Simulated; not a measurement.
System Te2Pt (space group P-3m1, No. 164); source of the atomic positions: coordinates from a relaxation with DFT PBEsol, scalar-relativistic, plane waves, PAW.

```xyz
3
Lattice="4.0430 0.0000 0.0000 -2.0215 3.5014 0.0000 0.0000 0.0000 5.1449" Properties=species:S:1:pos:R:3 pbc="T T T"
Te    0.0000    2.3342    1.3492
Te    2.0215    1.1671    3.7957
Pt    0.0000    0.0000    0.0000
```

Describe how the polyhedra about Pt are linked (bonds: Pt–Te below 3 Å).

Pt: PtTe6 octahedron, sharing edges with six neighbours.

They form layers of edge-sharing octahedra parallel to (001).

Centre to centre across a shared edge: 4.04 Å.

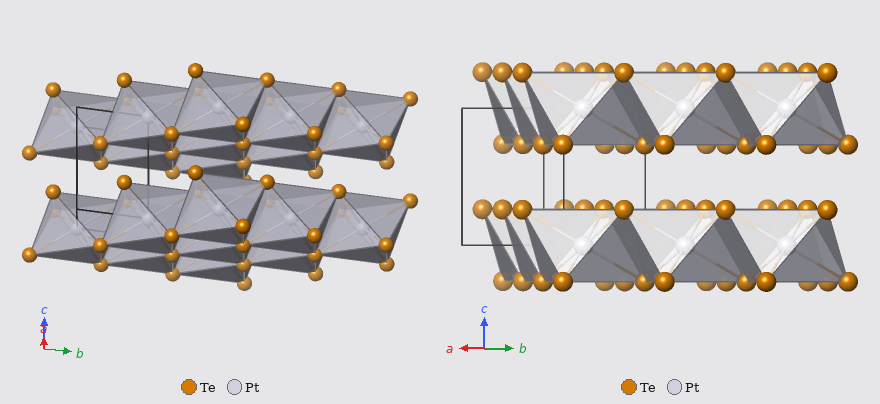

Polyhedra are drawn about Pt (bonds: Pt–Te below 3 Å); other atoms are plain spheres. Two views of the same piece.

The PBEsol cell relaxation behind this (3 atoms in its input) needed 36 s of wall time on one thread of Intel Xeon 6975P-C (Granite Rapids), with a peak memory of 0.58 GiB. The host was shared, so the time is rough. The program was a development build.
